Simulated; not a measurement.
# Run report: Ti, single-point calculation (part 1 of 2)

The run: single-point calculation of Ti (P6₃/mmc, 2 atoms in the cell). Method and program: DFT, PBE, PAW with the program's default frozen-core files, scalar-relativistic, spin-polarised.

The structure derives from an entry of the Crystallography Open Database. It belongs to a series of runs on one base structure; here: free moments from the typed start, PAW files. Figures and captions count atoms from 1; the log counts them from 0 in places.

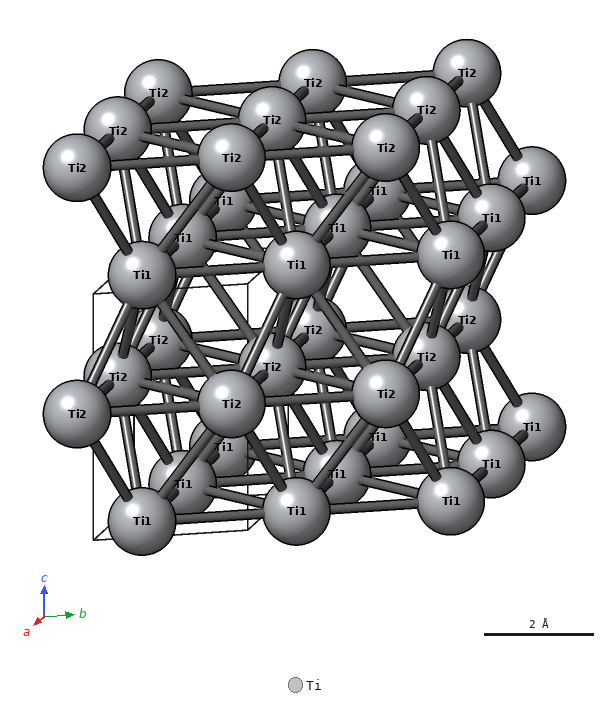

Figure 1. The input geometry (ball-and-stick view of the cell of the calculation, repeated 3 × 3 × 2, seen slightly off an axis; atoms are numbered from 1 in the order of the input). Near neighbours in the crystal (not all of them lie inside the picture): Ti has 12 Ti at 2.89 to 2.95 Å.

Results in brief:

| quantity | value |
| --- | --- |
| outcome | converged |
| space group (tolerance 0.01 Å) | P6₃/mmc (194) |
| electrons treated | 24 |
| free energy | −4999.3394 eV |
| Fermi energy | 13.148 eV |
| net moment of the cell | 0.00 μB |
| integrated absolute moment | 0.00 μB |
| pressure | −1.49 GPa |
| electronic character | metal |
| largest force (length of the vector) | under 0.001 eV/Å |
| hardware | 1 thread of Arm Neoverse N1, 24 GiB of memory available, shared host |
| wall time | 21 s |
| peak memory | 0.34 GiB |

The program warns: starting moments were lost or changed.

Input:
```yaml
crystal:
  lattice:
    - [2.95, 0.0, 0.0]
    - [-1.475, 2.5547749412, 0.0]
    - [0.0, 0.0, 4.68]
  atoms:
    - { symbol: Ti, position: [0.3333333333, 0.6666666667, 0.25], spin: 1.0 }
    - { symbol: Ti, position: [0.6666666667, 0.3333333333, 0.75], spin: 1.0 }
magnetization:
  spin_polarized: true
kpoints:
  mp_grid: { grid: [13, 13, 7] }
scf:
  occupations: { method: fermi_dirac, width: 0.05 }
  lower_state_search: "off"
hamiltonian:
  xc: pbe
  pseudopotentials: { kind: paw }
output:
  forces: true
  stress: true
  eigenvalues: true
  populations: true
  dos: { projected: true, de: 0.1, e_range: [-8, 5] }
  write_density: true
  write_potential: true
  elf: true
  volumetric_format: npy
```

Run as:
```bash
dft run input.yaml --threads 1 --pin off --max-ram 3072MiB --backend cpu --events-out ev --progress --plain --runs-dir out
```

The program's output:
```
Engine: dft, aarch64-unknown-linux-gnu
Pseudopotentials: kind: paw
Pseudopotential: Ti, paw, valence charge 12, recommended cutoff 420 eV (normal), Ti.paw
Functional definition: PBE
  parameter kappa = 0.804
  parameter beta = 0.06672455060314922
  exchange = pbe_x(kappa = kappa, mu = beta*pi^2/3)
  correlation = pbe_c(beta = beta)
Crystal: 2 atoms, lattice volume = 35.271 Å³
Basis set: ecut = 420 eV, 687 PW (Γ), exchange–correlation on 40×40×64 points (8 copies of the dense FFT grid, shifted against one another)
Bands: 17, of which v1, the nominal top of the filled ones, is band 12 counted from 1 (11 counted from 0)
Symmetry: 24 space group operations
Space group: P63/mmc (ITA 194), of the structure as read, at distance tolerance 3.3e-5 Å
Magnetic group: BNS 194.263 (UNI 1493), of the structure as read, at distance tolerance 3.3e-5 Å
k-points: 84 of 1183
Non-local potential: Ti, projectors of the file, l = 0: 3, l = 1: 2, l = 2: 3, l = 3: 1
PAW form: soft (Blöchl's): semilocal exchange-correlation on the pseudo side does not see the compensation charge
PAW one-centre angular grid: Ti, 590 points (default); XC on 64 Gauss nodes
Initial density: superposition of atomic densities (chi_scale 0.1, normalization cell)
Starting moments: Σ|m| = 2 μB on 2 of 2 sites
Initial wavefunctions: pseudopotential atomic-orbital guess
Functional: x = pbe(κ = 0.804, μ = 0.2195149727645171), c = pbe(β = 0.06672455060314922)
SCF iter   1: F=—  HF=-4999.395558 eV  |F-HF|=—  |Δ(HF+E_count)|=         —  Δρ=7.61e-2 (↑7.61e-2 ↓3.26e-2)  dr2=1.17e0  dr2_m=8.59e-1  M=0.589 μB ∫|m|=0.589 μB  β_m=0.30  ethr=3.10e-3  ⟨swp⟩=4.3  Hψ=11951  notcnv=0
preconditioner: auto → none  [metal: Δε(μ)=0.010 eV  Ē_g=3.500 eV  σ=0.050 eV  W_gap=0.05  n_scr=8 (ndim 8)  ℏωp=17.7 eV  f_vac=0.000  D(μ)=2.61/eV (n_scr^D=34)  sad-step TF]
SCF iter   2: F=—  HF=-4999.283341 eV  |F-HF|=—  |Δ(HF+E_count)|=   1.12e-1  Δρ=5.26e-2 (↑5.26e-2 ↓2.84e-2)  dr2=4.60e-1  dr2_m=4.82e-1  M=0.484 μB ∫|m|=0.484 μB  β_m=0.30  ethr=3.10e-3  ⟨swp⟩=2.0  Hψ=4953  notcnv=0  defer=6
SCF iter   3: F=—  HF=-4999.229485 eV  |F-HF|=—  |Δ(HF+E_count)|=   5.39e-2  Δρ=3.08e-2 (↑2.65e-2 ↓3.08e-2)  dr2=1.75e-2  dr2_m=2.58e-1  M=0.430 μB ∫|m|=0.430 μB  β_m=0.30  ethr=1.92e-3  ⟨swp⟩=2.9  Hψ=5492  notcnv=0  defer=6
SCF iter   4: F=—  HF=-4999.271739 eV  |F-HF|=—  |Δ(HF+E_count)|=   4.23e-2  Δρ=2.36e-2 (↑2.36e-2 ↓2.11e-2)  dr2=3.85e-3  dr2_m=1.61e-1  M=0.338 μB ∫|m|=0.338 μB  β_m=0.30  ethr=7.29e-5  ⟨swp⟩=2.0  Hψ=6024  notcnv=0  defer=6
SCF iter   5: F=—  HF=-4999.296716 eV  |F-HF|=—  |Δ(HF+E_count)|=   2.50e-2  Δρ=1.74e-2 (↑1.73e-2 ↓1.74e-2)  dr2=7.16e-5  dr2_m=9.72e-2  M=0.275 μB ∫|m|=0.275 μB  β_m=0.30  ethr=1.60e-5  ⟨swp⟩=2.0  Hψ=4356  notcnv=0  defer=6
SCF iter   6: F=—  HF=-4999.312810 eV  |F-HF|=—  |Δ(HF+E_count)|=   1.61e-2  Δρ=1.36e-2 (↑1.36e-2 ↓1.35e-2)  dr2=4.74e-6  dr2_m=5.94e-2  M=0.224 μB ∫|m|=0.224 μB  β_m=0.30  ethr=2.99e-7  ⟨swp⟩=2.0  Hψ=5321  notcnv=0  defer=6
SCF iter   7: F=—  HF=-4999.322585 eV  |F-HF|=—  |Δ(HF+E_count)|=   9.78e-3  Δρ=1.06e-2 (↑1.06e-2 ↓1.06e-2)  dr2=9.55e-6  dr2_m=3.64e-2  M=0.183 μB ∫|m|=0.183 μB  β_m=0.30  ethr=1.98e-8  ⟨swp⟩=2.5  Hψ=5170  notcnv=0  defer=6
SCF iter   8: F=—  HF=-4999.328678 eV  |F-HF|=—  |Δ(HF+E_count)|=   6.09e-3  Δρ=8.34e-3 (↑8.34e-3 ↓8.32e-3)  dr2=3.91e-6  dr2_m=2.24e-2  M=0.150 μB ∫|m|=0.150 μB  β_m=0.30  ethr=1.98e-8  ⟨swp⟩=2.1  Hψ=5030  notcnv=0  defer=6
Mixer restart at iter 8: flushing history
spin-set hold released at iteration 8 (site moments contracting): the magnetisation degrees of freedom join the quasi-Newton model from the next iteration; the mixer history was flushed
SCF iter   9: F=—  HF=-4999.332507 eV  |F-HF|=—  |Δ(HF+E_count)|=   3.83e-3  Δρ=6.58e-3 (↑6.58e-3 ↓6.54e-3)  dr2=4.49e-6  dr2_m=1.39e-2  M=0.123 μB ∫|m|=0.123 μB  β_m=0.59  ethr=1.63e-8  ⟨swp⟩=2.0  Hψ=5023  notcnv=0  defer=6
SCF iter  10: F=—  HF=-4999.339161 eV  |F-HF|=—  |Δ(HF+E_count)|=   6.65e-3  Δρ=8.89e-4 (↑7.90e-4 ↓8.89e-4)  dr2=5.32e-6  dr2_m=2.27e-4  M=0.024 μB ∫|m|=0.024 μB  β_m=0.82  ethr=1.63e-8  ⟨swp⟩=3.5  Hψ=6330  notcnv=0  defer=6
SCF iter  11: F=—  HF=-4999.339369 eV  |F-HF|=—  |Δ(HF+E_count)|=   2.09e-4  Δρ=1.90e-4 (↑1.90e-4 ↓1.36e-4)  dr2=7.28e-6  dr2_m=6.99e-6  M=0.005 μB ∫|m|=0.006 μB  β_m=0.90  ethr=1.63e-8  ⟨swp⟩=2.0  Hψ=5040  notcnv=0  defer=6
SCF iter  12: F=—  HF=-4999.339388 eV  |F-HF|=—  |Δ(HF+E_count)|=   1.88e-5  Δρ=1.36e-4 (↑9.85e-5 ↓1.36e-4)  dr2=1.37e-5  dr2_m=1.18e-6  M=0.002 μB ∫|m|=0.002 μB  β_m=0.74  ethr=1.63e-8  ⟨swp⟩=2.0  Hψ=4997  notcnv=0  defer=6
iter 13 did not close the SCF: its close was put off for a magnetic moment that had not settled (scf_convergence_deferred on its scf_iter line)
SCF iter  13: F=-4999.339386 eV  HF=-4999.339386 eV  |F-HF|=1.34e-7  |Δ(HF+E_count)|=   2.02e-6  Δρ=1.97e-5 (↑1.58e-5 ↓1.97e-5)  dr2=4.52e-8  dr2_m=9.11e-8  M=0.000 μB ∫|m|=0.001 μB  β_m=0.82  ethr=4.17e-10  ⟨swp⟩=5.7  Hψ=17044  notcnv=0
iter 14 did not close the SCF: its close was put off for a magnetic moment that had not settled (scf_convergence_deferred on its scf_iter line)
SCF iter  14: F=-4999.339386 eV  HF=-4999.339386 eV  |F-HF|=1.17e-8  |Δ(HF+E_count)|=   2.42e-7  Δρ=6.41e-6 (↑6.41e-6 ↓3.36e-6)  dr2=3.53e-9  dr2_m=7.14e-9  M=-0.000 μB ∫|m|=0.000 μB  β_m=0.86  ethr=1.88e-10  ⟨swp⟩=4.0  Hψ=13670  notcnv=0
iter 15 did not close the SCF: its close was put off for a magnetic moment that had not settled (scf_convergence_deferred on its scf_iter line)
SCF iter  15: F=-4999.339386 eV  HF=-4999.339386 eV  |F-HF|=5.19e-10  |Δ(HF+E_count)|=   1.96e-8  Δρ=9.71e-7 (↑7.53e-7 ↓9.71e-7)  dr2=4.40e-11  dr2_m=2.27e-10  M=-0.000 μB ∫|m|=0.000 μB  β_m=0.93  ethr=1.47e-11  ⟨swp⟩=4.0  Hψ=13448  notcnv=0
SCF iter  16: F=-4999.339386 eV  HF=-4999.339386 eV  |F-HF|=1.09e-11  |Δ(HF+E_count)|=  7.73e-10  Δρ=1.76e-7 (↑1.76e-7 ↓1.57e-7)  dr2=4.13e-12  dr2_m=7.33e-12  M=-0.000 μB ∫|m|=0.000 μB  ethr=1.00e-12  ⟨swp⟩=3.0  Hψ=12118  notcnv=0
WARN: the starting moments were not kept: the SCF closed with an absolute magnetisation of 5.3e-6 μB, where they sum to 2 μB in size (2 sites). That is at most 0.1 of that sum. Measured as dr2_m measures the in/out step, that magnetisation stands 3.3e-12 eV from none, at or under the dr2_threshold of 1.0e-7 eV: it is no larger than a step whose dr2_m would equal this threshold. The system may hold no moment; this SCF shows only that its start led to no more than that. To try another start: raise the starting moments (crystal.atoms[].spin, magnetization.per_species, magnetization.initial_magnetization, or on a non-collinear deck that types none of these the spinor_matrix: blocks that start its atoms; where the total moment is fixed, keep their sum and leave initial_magnetization as it is; typed ones take the place of any that the run laid by itself, positive ones on a crystal's lanthanoids without a Hubbard term where scf.initial_density.shell_occupations: [] is typed) or, if the notice of its spin-set hold's release reads "site moments contracting" or "site moments show no strong build", lengthen the hold (scf.mixing.spin_hold: { on: { confirm: 4 } }). Each may lead to a state that holds a moment. A second SCF, from the converged charge density, with the starting moments and any scf.initial_density.shell_occupations laid on it anew, would have followed, and was not run: the deck does not ask for one (magnetization.retry_lost_moments is false, the default). To let it run, set magnetization.retry_lost_moments: true and run the deck again, where that key's refused combinations let it; where memory then withholds it, that run's warning says so.
SCF 1 converged in 16 iterations: F = -4999.339386 eV  dr2 = 4.13e-12
  greatest PAW one-centre occupation: 0.999 electrons in one spin orbital (limit 2), on the Ti atom at site 1 (counted from 0), in its partial waves of l = 0
```

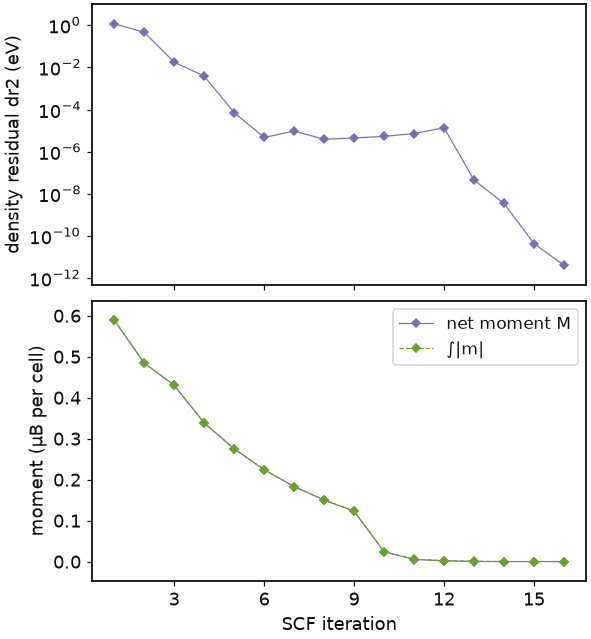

Figure 2. Convergence of the self-consistent field: density residual dr2 and magnetic moment against the SCF iteration. The residual comes down, with one marked jump up, by a factor of about 2, at step 7. The net moment goes from 0.6 to 0.0 μB per cell, and ∫|m| falls to zero.

```
SCF converged after 16 iterations
Magnetization: -0.0000 μB (12.0000 up, 12.0000 down)
Absolute magnetization: 0.0000 μB (∫|ρ↑−ρ↓|, with the PAW one-centre terms)
Spin contamination: 0.0000 ħ² per cell (⟨S²⟩ above its minimum at these occupations)
Per-site moments (μB) at R_I (Å): [(-1.7166603591493375e-6, 1.1938603286741447), (-1.7166603589942907e-6, 1.1938603286741447)]
Free energy (F): -4999.339386 eV
Harris-Foulkes:  -4999.339386 eV  (|F-HF|=1.09e-11)
Internal energy: -4999.321244 eV  (E = F + TS)
E sigma→0 (E₀):  -4999.330315 eV
Entropy (-TS):   -0.018143 eV (-9.071 meV/atom)
Fermi energy:    13.148173 eV
--- Per-component energies (eV) ---
  E_band       = -320.996268
  E_kinetic    = 543.916680
  E_local      = -1642.279033  (includes V_loc(G=0)·N_el)
  E_nonlocal   = 16.010431
  E_hartree    = 673.180697
  E_xc         = -194.679944
  E_vxc        = -243.526693  (∫ρ·V_xc dr)
  E_paw        = -2094.991456  (= ΣΔE_a)
  E_vpaw       = -341.479293  (= ΣTr[D̂ρ^β])
  E_aug_tail   = 0.000247  (compensation charges beyond the density's cutoff)
  E_ewald      = -2300.478866
  E_smearing   = -0.018143  (= −TS)
  E_closure    = 0.000000  (closes the sum)
  Σ components = -4999.339386   (vs F -4999.339386, Δ=0.00e0)
--- Forces (eV/Å), atoms counted from 1 ---
  atom   1  Ti    -0.00000000     0.00000000    -0.00000000
  atom   2  Ti     0.00000000    -0.00000000     0.00000000
  max |Σ_I F_I| component: 3.70e-17 eV/Å
```
